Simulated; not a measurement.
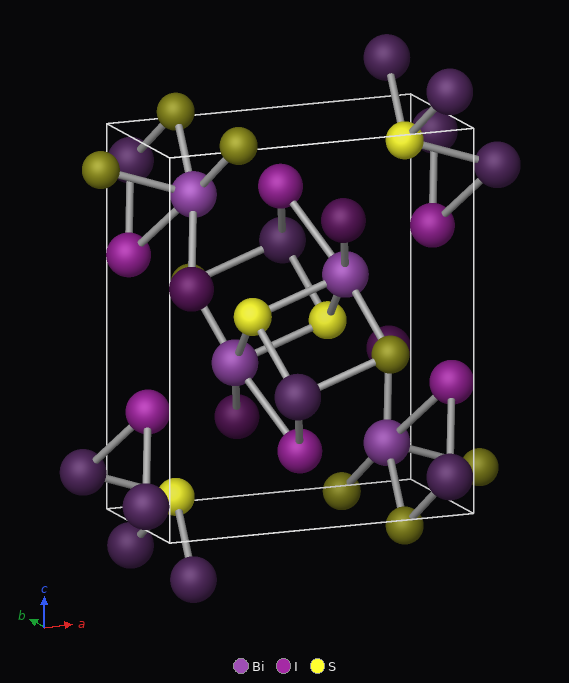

Shown here is a ball-and-stick view of the crystal, taken slightly off an axis. The wireframe shows the conventional unit cell. The bonded neighbours beyond the faces are included, in fainter colours. Cell: a = 8.54 Å, b = 4.18 Å, c = 10.25 Å, α = 90.00°, β = 90.00°, γ = 90.00°.

Provenance: a structure as deposited in the Crystallography Open Database, scaled to 102.9 % of the listed volume; not relaxed. A calculation with the program used it as input.

> Explain the picture.

Chemical formula BiSI. It is primitive orthorhombic, space group Pnma (No. 62). Atoms per cell: 12 (4 Bi, 4 S, 4 I). Bi bonds to three S and two I in a distorted square pyramidal arrangement (about 2.7 Å to S, 3.0 Å to I). Each I atom has two Bi in a bent arrangement at about 3.0 Å around it. The neighbours of S are three Bi in a trigonal pyramidal arrangement at about 2.7 Å. The bonds build BiSI chains along [010].

All computed values are from the program, DFT, PAW plane waves, PBE. Settings: plane-wave cutoff 420 eV, k-points about 0.25 Å⁻¹ apart, Fermi-Dirac smearing of 0.037 eV, no spin polarisation.

> Predict the gap.

A semiconductor at this level, with a gap of 1.43 eV on the k-mesh.

> What net charge does each kind of atom have (Bader)?

Bi +1.21 e; S -0.80 e; I -0.41 e.

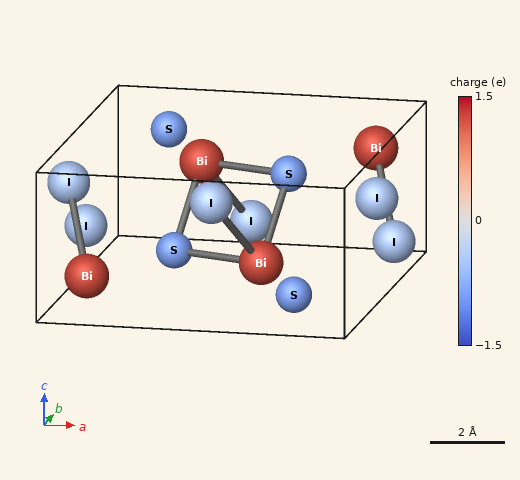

The atoms coloured by those charges. The run's cell of 12 atoms is drawn, so axes and origin can differ from the first picture.

> Does the calculation find this structure at rest?

No. The largest force is 1.19 eV/Å. The pressure is 3.5 GPa. The stress isn't hydrostatic: its largest component is 5.9 GPa in size.

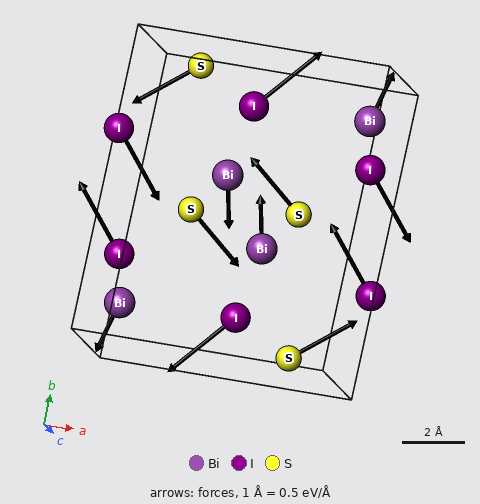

The forces as arrows. The run's cell of 12 atoms is drawn, so axes and origin can differ from the first picture.

The run behind this (12 atoms in its input) took 2.1 min of wall time on one thread (processor not recorded). The program was a development build.
